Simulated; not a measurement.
A series of calculations on TiC

### Relaxation

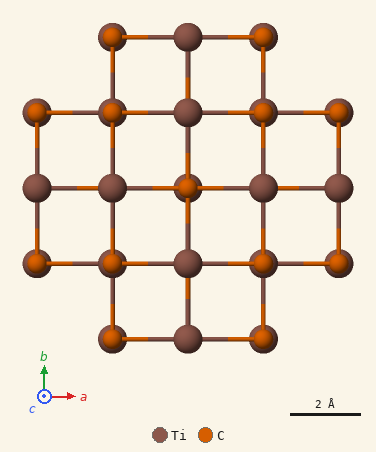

Crystalline TiC (set up in Fm-3m), before the relaxation. A ball-and-stick model of the conventional cell (4 times the calculation's cell), seen along the c axis. Lengths and directions refer to the drawn axes.

Computed with DFT PBEsol, scalar-relativistic, plane waves, PAW.

Input
```yaml
crystal:
  lattice:
    - [0.0, 2.164, 2.164]
    - [2.164, 0.0, 2.164]
    - [2.164, 2.164, 0.0]
  atoms:
    - { symbol: Ti, position: [0.0, 0.0, 0.0] }
    - { symbol: C, position: [0.5, 0.5, 0.5] }
basis:
  ecutwfc: 420
kpoints:
  mp_grid: { grid: [16, 16, 16] }
hamiltonian:
  xc: pbesol
scf:
  occupations: { method: gaussian, width: 0.1 }
output:
  forces: true
  stress: true
  eigenvalues: true
relax:
  adjacent_minimum: "off"
  f_tol: 0.005
  max_steps: 80
  cell: { stress_tol: 0.05 }
```

Command:
```bash
dft run input.yaml --threads 2 --pin off --max-ram 5120MiB --backend cpu --events-out ev --progress --plain --runs-dir out
```

> Predict the outcome.

The energy falls by 4.8 meV per atom in 2 accepted moves (3 points after the start). All forces vanish by symmetry, so only the cell relaxes. Pressure: −6.16 GPa at the start and −0.03 GPa at the end. The SCF was repeated once at an unchanged geometry on a basis and grid sized afresh for the cell, which shifted the energy by 0.4 meV per atom at most. No atom moves by more than 0.005 Å relative to the cell. Cell: a = b = c 4.328 → 4.293 Å (−0.8 %). Volume −2.4 %. Near-neighbour distances that change, for instance: Ti1–Ti1 3.060 → 3.036 Å, Ti1–C2 2.164 → 2.147 Å. The space group stays Fm-3m (No. 225).

### Relaxation

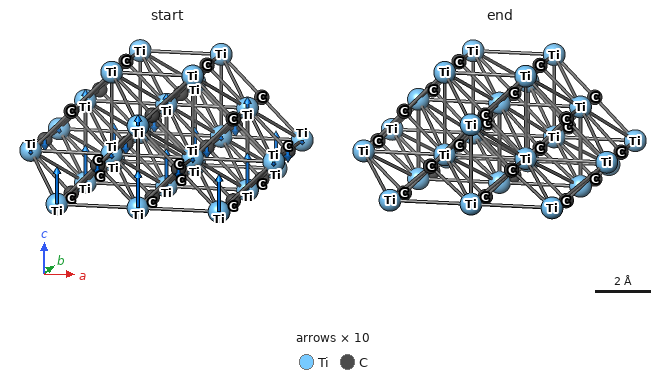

The structure of a slab of composition TiC (cut from the Fm-3m phase) before (left) and after (right) a relaxation, at one scale. The blue arrows give the displacements, magnified 10 times.

A ball-and-stick model of the atoms within 5.8 Å of the atom that moves most (axes of the 3 × 2 repeat of the cell, outlined in the plane, without the vacuum), seen slightly off an axis.

Case: (1 1 0) slab, atoms relaxed. The slab is the (1 1 0) face of TiC.

Computed with DFT PBEsol, scalar-relativistic, plane waves, PAW.

The input:
```yaml
crystal:
  lattice:
    - [3.0358717261, 0.0, 0.0]
    - [0.0, 4.2933709686, 0.0]
    - [0.0, 0.0, 25.6255510413]
  atoms:
    - { symbol: Ti, position: [0.5, 0.5, 0.2926766331] }
    - { symbol: C, position: [0.5, 0.0, 0.2926766331] }
    - { symbol: Ti, position: [0.0, 0.0, 0.3519118808] }
    - { symbol: C, position: [0.0, 0.5, 0.3519118808] }
    - { symbol: Ti, position: [0.5, 0.5, 0.4111471285] }
    - { symbol: C, position: [0.5, 0.0, 0.4111471285] }
    - { symbol: Ti, position: [0.0, 0.0, 0.4703823762] }
    - { symbol: C, position: [0.0, 0.5, 0.4703823762] }
    - { symbol: Ti, position: [0.5, 0.5, 0.5296176238] }
    - { symbol: C, position: [0.5, 0.0, 0.5296176238] }
    - { symbol: Ti, position: [0.0, 0.0, 0.5888528715] }
    - { symbol: C, position: [0.0, 0.5, 0.5888528715] }
    - { symbol: Ti, position: [0.5, 0.5, 0.6480881192] }
    - { symbol: C, position: [0.5, 0.0, 0.6480881192] }
    - { symbol: Ti, position: [0.0, 0.0, 0.7073233669] }
    - { symbol: C, position: [0.0, 0.5, 0.7073233669] }
basis:
  ecutwfc: 420
kpoints:
  mp_grid: { grid: [11, 8, 1] }
hamiltonian:
  xc: pbesol
scf:
  occupations: { method: gaussian, width: 0.1 }
output:
  forces: true
  eigenvalues: true
relax:
  adjacent_minimum: "off"
  f_tol: 0.02
  max_steps: 60
efield:
  axis: 3
  dipole_correction: true
  ramp_width: 0.04
```

Run as
```bash
dft run input.yaml --threads 2 --pin off --max-ram 5120MiB --backend cpu --events-out ev --progress --plain --runs-dir out
```

### What changed between the two?

Over 5 geometry steps the energy falls by 0.469 eV per cell of the calculation. The largest force component goes from 2.4 to 0.0022 eV/Å. The largest moves relative to the layer's centre, 0.14 Å, are those of Ti1 and Ti15. Ti1 goes along the normal (+c). By element the largest moves are Ti 0.14 Å, C 0.05 Å. The lattice vectors keep their values. Some distances before and after: Ti1–C4 2.147 → 2.019 Å, Ti1–Ti5 3.036 → 2.938 Å, Ti1–Ti3 3.036 → 2.959 Å, C4–Ti5 2.147 → 2.211 Å. Among the angles between lasting bonds that change: Ti1–C4–Ti1 90.0° → 97.5°, Ti1–C2–Ti1 180.0° → 173.0°, Ti1–C4–Ti5 180.0° → 174.6°.

### A change

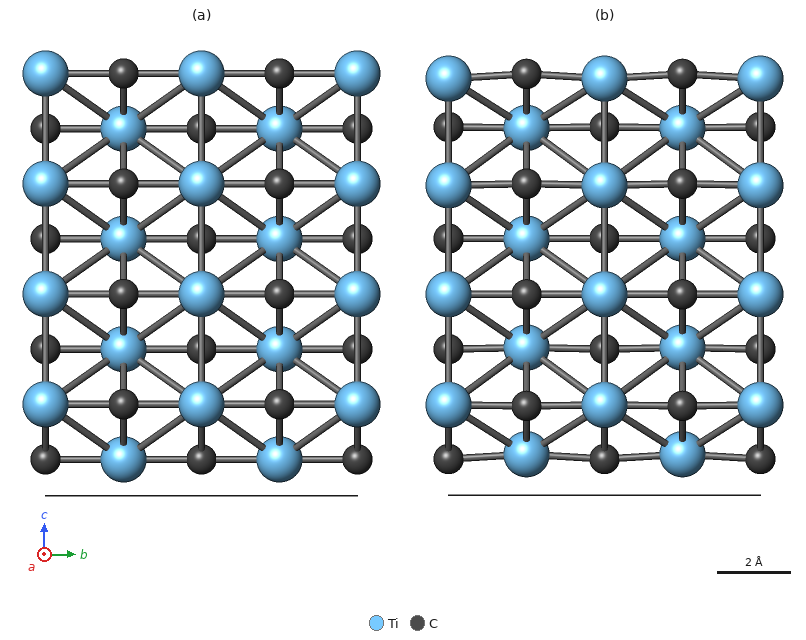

Left: a (1 1 0) slab of TiC as cut from the relaxed bulk. Right: the same structure after one change, at the same scale. A ball-and-stick model of the 3 × 2 repeat of the cell, outlined in the plane, without the vacuum, seen along the a axis.

All numbers below come from DFT PBEsol, scalar-relativistic, plane waves, PAW. Set-up: plane-wave cutoff 420 eV; occupations gaussian; smearing width 0.1 eV; no spin polarisation. The k-mesh is chosen for each cell (11×8×22, 11×8×1).

The atoms of the slab are relaxed at the bulk's in-plane cell.

**And its effect?**

The surface energy (mean of the two faces) falls from 4.29 to 4.01 J/m². The top spacing, between the TiC and TiC planes, goes from 1.52 to 1.41 Å (−7.2 %), the bottom one (TiC to TiC) from 1.52 to 1.41 Å (−7.2 %). The top plane rumples by 0.13 Å. The work function of the top face goes from 3.75 to 3.96 eV. The cell stays as it was. The largest moves relative to the layer's centre, 0.14 Å, are those of Ti atoms. Largest moves by element: Ti 0.14 Å, C 0.05 Å. Some distances before and after: C–Ti 2.147 → 2.019 to 2.211 Å, Ti–Ti 3.036 → 2.938 to 3.068 Å.

Wall time of the runs, where recorded: PBEsol single point (2 runs, 2 to 16 atoms), 3.2 to 61 s each; PBEsol relaxation (16 atoms), 4.4 min. They ran on 2 threads of Arm Neoverse V2. Each time covers all that its run computed. The hosts were shared, so the times are rough. The program was a development build.
